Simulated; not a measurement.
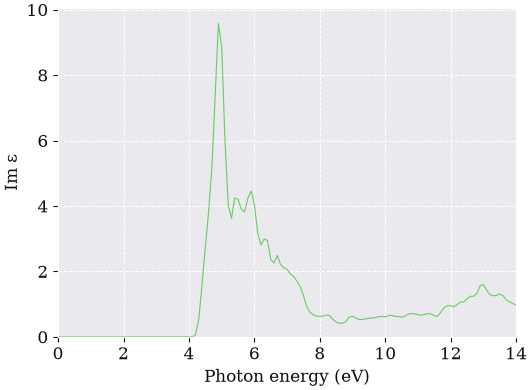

Imaginary part of the dielectric function from interband transitions, 6×6×6 mesh, 0.1 eV broadening.

Input of the run:

```
crystal:
  lattice:
    - [6.6305330479, 0.0, 0.0]
    - [0.0, 6.6305330479, 0.0]
    - [0.0, 0.0, 6.6305330479]
  atoms:
    - { symbol: Si, position: [0.0, 0.0, 0.0] }
    - { symbol: Si, position: [0.5, 0.5, 0.5] }
    - { symbol: C, position: [0.75, 0.75, 0.75] }
    - { symbol: C, position: [0.75, 0.25, 0.25] }
    - { symbol: C, position: [0.25, 0.25, 0.75] }
    - { symbol: C, position: [0.25, 0.75, 0.25] }
    - { symbol: "N", position: [0.8545680737, 0.8545680737, 0.8545680737] }
    - { symbol: "N", position: [0.6454319263, 0.3545680737, 0.3545680737] }
    - { symbol: "N", position: [0.1454319263, 0.1454319263, 0.8545680737] }
    - { symbol: "N", position: [0.3545680737, 0.6454319263, 0.3545680737] }
    - { symbol: "N", position: [0.8545680737, 0.1454319263, 0.1454319263] }
    - { symbol: "N", position: [0.6454319263, 0.6454319263, 0.6454319263] }
    - { symbol: "N", position: [0.1454319263, 0.8545680737, 0.1454319263] }
    - { symbol: "N", position: [0.3545680737, 0.3545680737, 0.6454319263] }
basis:
  ecutwfc: 420
kpoints:
  mp_grid: { grid: [4, 4, 4] }
hamiltonian:
  xc: lda
scf:
  occupations: { method: gaussian, width: 0.01 }
  n_extra_bands: 56
output:
  eigenvalues: true
  optics: { e_range: [0, 14], sigma: 0.1, nscf_kmesh: { grid: [6, 6, 6] } }
checkpoint:
  read: start.run
  write: ck
  compress: false
  write_wavefunctions: false
  write_every: 100000
```

Run as:
```bash
dft run input.yaml --threads 4 --pin off --max-ram 12288MiB --backend cpu --events-out ev --progress --plain --runs-dir out
```

**Where does absorption set in?**

The smallest direct gap is 4.24 eV; Im ε reaches a twentieth of its peak at about 4.3 eV.

**Where are the main peaks of Im ε?**

The most prominent peaks of Im ε lie at 4.9 eV (9.6).

**Is the response isotropic?**

All three diagonal components agree, so the response is isotropic.

Independent particles: no excitons or local fields.

Run time: the LDA single point behind this (14 atoms in its input) needed 85 s on 4 threads of Intel Xeon at 2.5 GHz (Skylake/Cascade Lake), with a peak memory of 2.2 GiB. The host was shared, and the program was a development build.
